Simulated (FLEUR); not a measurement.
**Energy of PbTe along an even scaling of the cell**

System: PbTe (2 atoms in the cell).
Method: Kohn-Sham DFT of a periodic cell, revPBE, all-electron, no spin polarisation (FLEUR MaX-R8.1 (later development tree)).

The 5 runs differ only in the geometry, by an even scaling of the cell at fixed fractional positions. The structure derives from an entry of the Crystallography Open Database.

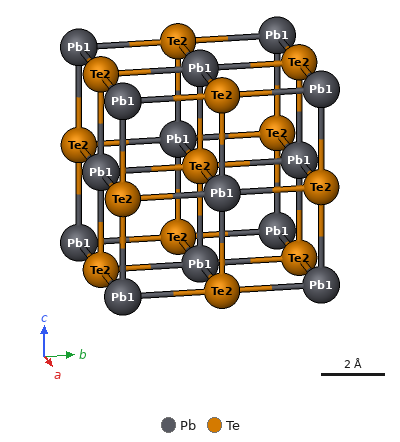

Figure 1. The structure of run 3 (ball-and-stick view of the cell 4 times as large as that of the calculation, set on its symmetry axes, seen slightly off an axis; atoms are numbered from 1 in the order of the input).

## Input of run 3
```
<?xml version="1.0" encoding="UTF-8" standalone="no"?>
<fleurInput fleurInputVersion="0.39">
   <comment>
      TePb                                                                                                
   </comment>
   <calculationSetup>
      <cutoffs Kmax="3.8" Gmax="11.8" GmaxXC="11.8" numbands="0"/>
      <scfLoop itmax="60" minDistance="0.00001" maxIterBroyd="15" imix="Anderson" alpha="0.05" precondParam="0.0" spinf="2.0" sdNocoIR="T"/>
      <coreElectrons ctail="T" frcor="F" kcrel="0" coretail_lmax="0"/>
      <xcFunctional name="rpbe" relativisticCorrections="F"/>
      <magnetism jspins="1"/>
      <soc l_soc="F" theta="0.0" phi="0.0" spav="F"/>
      <expertModes spex="0" secvar="F"/>
      <geometryOptimization l_f="F" forcealpha="1.0" forcemix="BFGS" epsdisp="0.00001" epsforce="0.00001"/>
      <ldaU l_linMix="F" mixParam="0.05" spinf="1.0"/>
   </calculationSetup>
   <cell>
      <bzIntegration valenceElectrons="42.0" mode="hist" fermiSmearingEnergy="0.00183747">
         <kPointListSelection listName="default-1"/>
         <!-- k-points included here -->
         <xi:include xmlns:xi="http://www.w3.org/2001/XInclude" href="kpts.xml"> </xi:include>
      </bzIntegration>
      <!-- symmetry operations included here -->
      <xi:include xmlns:xi="http://www.w3.org/2001/XInclude" href="sym.xml"> </xi:include>
      <bulkLattice scale="1.0">
         <bravaisMatrix>
            <row-1>    0.0000000000000000     6.1057051085825993     6.1057051085825993</row-1>
            <row-2>    6.1057051085825993     0.0000000000000000     6.1057051085825993</row-2>
            <row-3>    6.1057051085825993     6.1057051085825993     0.0000000000000000</row-3>
         </bravaisMatrix>
      </bulkLattice>
   </cell>
   <atomSpecies>
      <species name="Lead (Pb)" element="Pb" atomicNumber="82">
         <mtSphere radius="2.66" gridPoints="879" logIncrement="0.015"/>
         <atomicCutoffs lmax="11" lnonsphr="8"/>
         <electronConfig flipSpins="F">
            <coreConfig>(1s1/2) (2s1/2) (2p1/2) (2p3/2) (3s1/2) (3p1/2) (3p3/2) (4s1/2) (3d3/2) (3d5/2) (4p1/2) (4p3/2) (4d3/2) (4d5/2) (4f5/2) (4f7/2) (5s1/2)</coreConfig>
            <valenceConfig>(5p1/2) (5p3/2) (6s1/2) (5d3/2) (5d5/2) (6p1/2) (6p3/2)</valenceConfig>
            <stateOccupation state="(6p1/2)" spinUp="0.333333" spinDown="0.333333"/>
            <stateOccupation state="(6p3/2)" spinUp="0.666667" spinDown="0.666667"/>
         </electronConfig>
         <energyParameters s="6" p="6" d="5" f="5"/>
         <lo type="SCLO" l="1" n="5" eDeriv="0"/>
         <lo type="SCLO" l="1" n="5" eDeriv="1"/>
         <lo type="SCLO" l="0" n="6" eDeriv="2"/>
         <lo type="SCLO" l="2" n="5" eDeriv="2"/>
         <lo type="SCLO" l="3" n="5" eDeriv="2"/>
      </species>
      <species name="Tellurium (Te)" element="Te" atomicNumber="52">
         <mtSphere radius="2.66" gridPoints="879" logIncrement="0.015"/>
         <atomicCutoffs lmax="11" lnonsphr="8"/>
         <electronConfig flipSpins="F">
            <coreConfig>(1s1/2) (2s1/2) (2p1/2) (2p3/2) (3s1/2) (3p1/2) (3p3/2) (4s1/2) (3d3/2) (3d5/2)</coreConfig>
            <valenceConfig>(4p1/2) (4p3/2) (5s1/2) (4d3/2) (4d5/2) (5p1/2) (5p3/2)</valenceConfig>
            <stateOccupation state="(5p1/2)" spinUp="0.666667" spinDown="0.666667"/>
            <stateOccupation state="(5p3/2)" spinUp="1.333333" spinDown="1.333333"/>
         </electronConfig>
         <energyParameters s="5" p="5" d="5" f="4"/>
         <lo type="SCLO" l="1" n="4" eDeriv="0"/>
         <lo type="SCLO" l="1" n="4" eDeriv="1"/>
         <lo type="SCLO" l="2" n="4" eDeriv="0"/>
         <lo type="SCLO" l="2" n="4" eDeriv="1"/>
         <lo type="SCLO" l="0" n="5" eDeriv="2"/>
         <lo type="SCLO" l="3" n="4" eDeriv="2"/>
      </species>
   </atomSpecies>
   <atomGroups>
      <atomGroup species="Lead (Pb)">
         <relPos label="                   1">.0000000000 .0000000000 .0000000000</relPos>
         <force calculate="T" relaxXYZ="TTT"/>
      </atomGroup>
      <atomGroup species="Tellurium (Te)">
         <relPos label="                   2">1.000/2.000 1.000/2.000 1.000/2.000</relPos>
         <force calculate="T" relaxXYZ="TTT"/>
      </atomGroup>
   </atomGroups>
   <output dos="F" band="F" slice="F">
      <checks vchk="F" cdinf="F"/>
      <bandDOS minEnergy="-.5*Htr" maxEnergy="0.5*Htr" sigma="0.015" storeEVData="T"/>
      <vacuumDOS vacdos="F" integ="F" star="F" nstars="0" locx1="0.0" locy1="0.0" locx2="0.0" locy2="0.0" nstm="0" tworkf="0.0"/>
      <unfoldingBand unfoldBand="F" supercellX="1" supercellY="1" supercellZ="1"/>
      <plotting iplot="0" polar="F">
         <plot TwoD="T" vec1="  1.0  0.0  0.0" vec2="  0.0  1.0  0.0" vec3="  0.0  0.0  1.0" zero="  0.0  0.0  0.0" file="plot"/>
      </plotting>
      <chargeDensitySlicing numkpt="0" minEigenval="0.0" maxEigenval="0.0" nnne="0" pallst="F"/>
      <specialOutput eonly="F"/>
      <moessbauerParams electricFieldGradient="T" isomerShift="T" coreHyperfine="T" valenceHyperfine="T"/>
      <magneticCircularDichroism mcd="F" energyLo="-10.0" energyUp="0.0"/>
   </output>
  <!-- We include the file relax.xml here to enable relaxations (see documentation) -->
  <xi:include xmlns:xi="http://www.w3.org/2001/XInclude" href="relax.xml"> <xi:fallback/> </xi:include>
</fleurInput>
```

Lattice vectors (Å) and fractional positions of run 3:
```
   0.000000    3.231000    3.231000
   3.231000    0.000000    3.231000
   3.231000    3.231000    0.000000
Pb  0.000000  0.000000  0.000000
Te  0.500000  0.500000  0.500000
```

Run 2 has the same physical settings and fractional positions; its lattice vectors (Å) are:
```
   0.000000    3.187332    3.187332
   3.187332    0.000000    3.187332
   3.187332    3.187332    0.000000
```

## Results, with one run withheld

```tsv
run	volume per atom (Å³)	free energy per atom, from the lowest run given (meV)	gap on the mesh (eV)
1	31.706	85.79	0.94
2	32.380	?	?
3	33.730	24.11	1.05
4	35.079	4.63	1.11
5	35.753	0.00	1.13
```

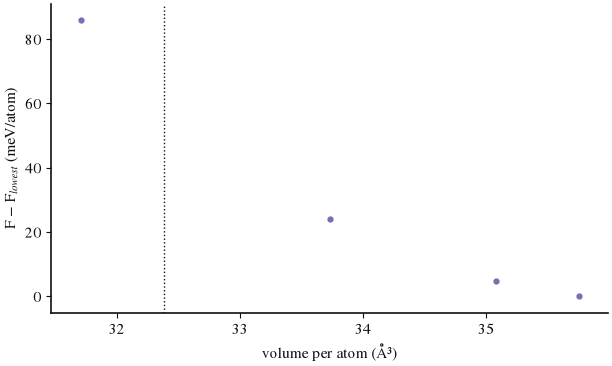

Figure 2. Free energy per atom of the runs given; the dotted line marks run 2.

What should run 2 give?

A quadratic polynomial in V^(−2/3) (the Birch–Murnaghan form), fitted to the 4 runs given, misses them by at most 0.09 meV per atom. With x = V^(−2/3) − 0.09527 Å⁻², it reads F = 18.88 + 9548.9 x + 1.1282e+06 x² (meV per atom). At run 2 it gives 60.40 meV per atom, and the run itself gives 60.27. The fit has no minimum inside this range. The gap on the mesh goes, without turning, from 0.94 eV in run 1 to 1.13 eV in run 5; run 2 has 0.98 eV. These are gaps of this functional on this mesh, which can miss the band edges; they aren't the measured gap.

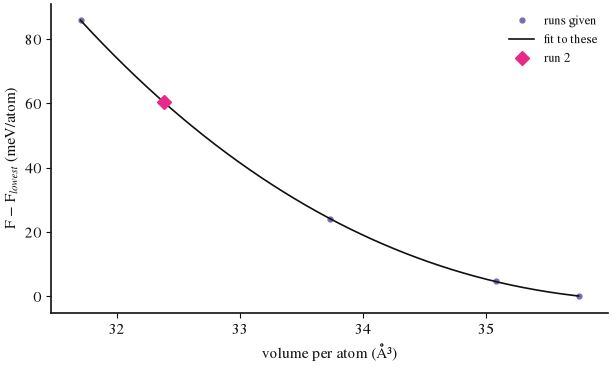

Figure 3. The fit and the withheld run.

## Output (run 2)
```
Welcome to FLEUR        (www.flapw.de)
      MaX-Release 8.1          (www.max-centre.eu)

 ========== k-point set info ==========
 Selected k-point list: default-1
 k-point list type: mesh
 7 x 7 x 7
 Number of k points: 20

 ------------Calculation Setup---------------------------
 Number of MPI-tasks      :            1
 Number of PE/node        :            1
 Number of OMP-threads    :            1
 Most efficient MPI parallelization for:
           1           2           4           5          10          20
 Additional eigenvalue parallelization possible
 Number of basis functions:          499
 Approximate size of matrices (H+S) per k-point:         0.004 GB
 --------------------------------------------------------

 Iteration:     1   Distance:       8.38318283 me/bohr^3

 Iteration:     2   Distance:       7.85930432 me/bohr^3

 Iteration:     3   Distance:       3.13116124 me/bohr^3

 Iteration:     4   Distance:       0.84999927 me/bohr^3

 Iteration:     5   Distance:       0.64789512 me/bohr^3

 Iteration:     6   Distance:       0.07876625 me/bohr^3

 Iteration:     7   Distance:       0.06137078 me/bohr^3

 Iteration:     8   Distance:       0.02178941 me/bohr^3

 Iteration:     9   Distance:       0.00344696 me/bohr^3

 Iteration:    10   Distance:       0.00242198 me/bohr^3

 Iteration:    11   Distance:       0.00082976 me/bohr^3

 Iteration:    12   Distance:       0.00015899 me/bohr^3

 Iteration:    13   Distance:       0.00010753 me/bohr^3

 Iteration:    14   Distance:       0.00001540 me/bohr^3

 Iteration:    15   Distance:       0.00000217 me/bohr^3

 ********************************************************************
 Run finished successfully
 Stop message:
   all done
 ********************************************************************
```

Notes: Spin–orbit coupling is left out, which matters for Pb.

Wall time of the runs with 2 atoms in the input: revPBE equation of state (4 runs), 28 to 33 s each; revPBE band structure, 36 s. They ran on one thread of Arm Neoverse V2. Launch command of the longest: `inpgen -f crystal.txt -profile fastHighL; fleur_MPI; fleur_MPI (bands)`. This isn't a like-for-like benchmark. The hosts were shared, so the times are rough.
